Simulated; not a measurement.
## Electronic structure of ZnF2 in real space

The calculation's input:

```
crystal:
  lattice:
    - [4.6806556978, 0.0, 0.0]
    - [0.0, 4.6806556978, 0.0]
    - [0.0, 0.0, 3.1220014519]
  atoms:
    - { symbol: Zn, position: [0.5, 0.5, 0.5] }
    - { symbol: Zn, position: [0.0, 0.0, 0.0] }
    - { symbol: F, position: [0.6970893803, 0.6970893803, 0.0] }
    - { symbol: F, position: [0.8029106197, 0.1970893803, 0.5] }
    - { symbol: F, position: [0.3029106197, 0.3029106197, 0.0] }
    - { symbol: F, position: [0.1970893803, 0.8029106197, 0.5] }
kpoints:
  mp_grid: { grid: [6, 6, 10] }
  band_path:
    path:
      - [0.0, 0.0, 0.0]
      - [0.0, 0.5, 0.0]
      - [0.5, 0.5, 0.0]
      - [0.0, 0.0, 0.5]
      - [0.0, 0.5, 0.5]
      - [0.5, 0.5, 0.5]
    npoints: 1
hamiltonian:
  xc: r2scan
  dispersion: rvv10
scf:
  occupations: { method: fermi_dirac, width: 0.03 }
  n_extra_bands: 5
output:
  forces: true
  stress: true
  eigenvalues: true
  write_density: true
  write_potential: true
  elf: true
  volumetric_format: npy
```

Launched as:

```sh
dft run input.yaml --threads 2 --pin off --max-ram 2211MiB --backend cpu --events-out ev --progress --plain --runs-dir out
```

Below, planes, directions and counts refer to the conventional cell (a = 4.68 Å, b = 4.68 Å, c = 3.12 Å, α = 90.00°, β = 90.00°, γ = 90.00°).

Space group P4₂/mnm; a cell that goes back to a database of computed crystals (as listed there, or changed since), not necessarily the ambient phase; started from the database structure prototype, which need not be the ambient phase.

Theory: DFT, r2SCAN+rVV10, plane waves, PAW.

Core electrons are frozen (PAW), and the valence fields are smoothed inside the atomic spheres.

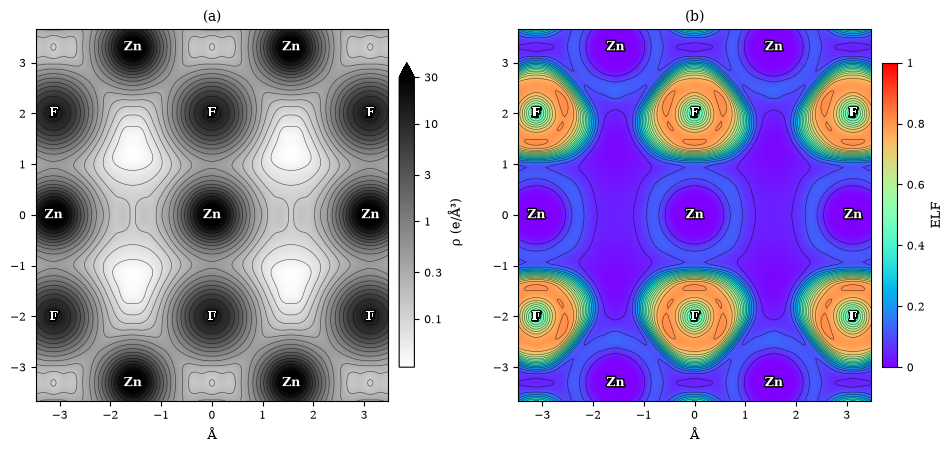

Figure 1. (a) valence charge density (pseudo); (b) electron localisation function on the (110) plane of the conventional cell.

Read the bonding off the picture.

- The section cuts through Zn and F sites.
- Zn–F (2.01 Å): ρ is about 0.46 e/Å³ halfway; the ELF peaks at about 0.80 in the valence shell of F, 0.6 Å from its nucleus, and is about 0.15 at the midpoint (no shared electron pair shows on this line).
- Between the atoms the lowest density in this plane is 0.03 e/Å³.

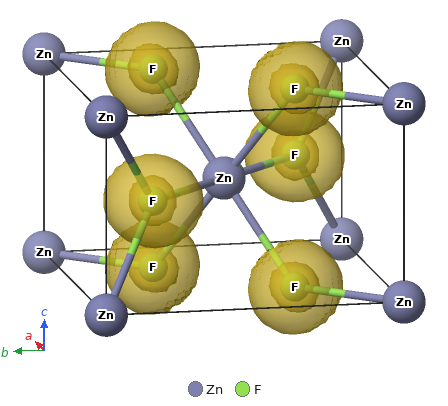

Figure 2. Isosurface of the ELF at 0.75 (yellow), seen at an oblique angle. Core shells and regions of very low density are left out. Sticks mark near contacts.

What do the ELF domains correspond to?

At this value the surface marks out four regions wrapped around F (the valence shell of each), counted in one cell of 6 atoms. Regions shared between cells count once.

Does the calculation give a band gap?

It is gapped, with a Kohn–Sham gap of 4.2 eV on the k-point mesh, an upper bound to the gap of this method.

Run time: the r2SCAN+rVV10 single point behind this (6 atoms in its input) took 15 s (wall time) on 2 threads of Arm Neoverse V1, with a peak memory of 0.61 GiB. The host was shared with other jobs. The program was a development build.
